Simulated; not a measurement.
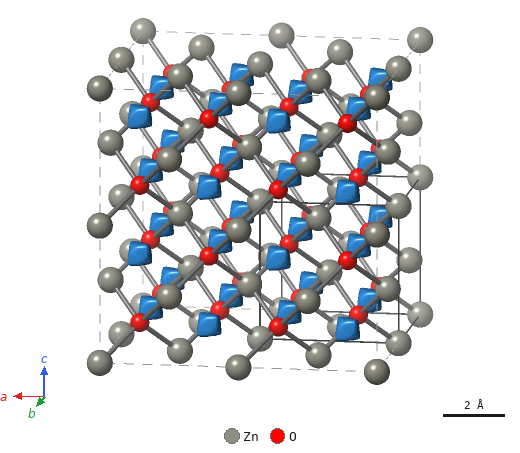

The blue surface encloses the points that the centre of a probe sphere of radius 0.70 Å can occupy in ZnO in space group F-43m, computed on a grid of about 0.13 Å (2×2×2 cells shown, view from a free direction; pale faces close the region where the box cuts it).

Hard-sphere model; Shannon crystal radii (six-coordinate where tabulated): Zn 0.88 Å, O 1.26 Å.

Source of the atomic positions: the input geometry of an electronic-structure calculation (not necessarily at equilibrium).

```cif
data_structure
_symmetry_space_group_name_H-M 'F-43m'
_symmetry_Int_Tables_number 216
_cell_length_a 4.6180
_cell_length_b 4.6180
_cell_length_c 4.6180
_cell_angle_alpha 90.000
_cell_angle_beta 90.000
_cell_angle_gamma 90.000
_cell_volume 98.48
loop_
_atom_site_label
_atom_site_type_symbol
_atom_site_symmetry_multiplicity
_atom_site_Wyckoff_symbol
_atom_site_fract_x
_atom_site_fract_y
_atom_site_fract_z
_atom_site_occupancy
Zn1 Zn 4 a 0.00000 0.00000 0.00000 1
O1 O 4 c 0.25000 0.75000 0.75000 1
```

Q: Describe the connectivity of the accessible space.

A: They are isolated pockets that do not connect across cells.

Q: What share of the cell can the probe's centre reach?

A: About 1.5 % of the volume (1.5 Å³ of 98.5 Å³).

Q: Give the largest included and the largest free sphere.

A: The largest sphere that fits anywhere has a diameter of 2.10 Å; the largest that can travel through the crystal, about 1.3 Å.

Q: How does the connectivity change as the probe shrinks?

A: Below a radius of about 0.63 Å the space forms a three-dimensional network. These are grid estimates, good to about 0.05 Å.

Run time: the PBE single point behind this (32 atoms in its input) took 4.8 s of wall time on 4 threads of Intel Xeon Platinum 8488C (Sapphire Rapids), with a peak memory of 1 GiB. The command was `dft run input.yaml --threads 4 --pin off --max-ram 6144MiB --backend cpu --events-out ev --progress --plain --runs-dir out`. The host was shared with other jobs. The program was a development build.
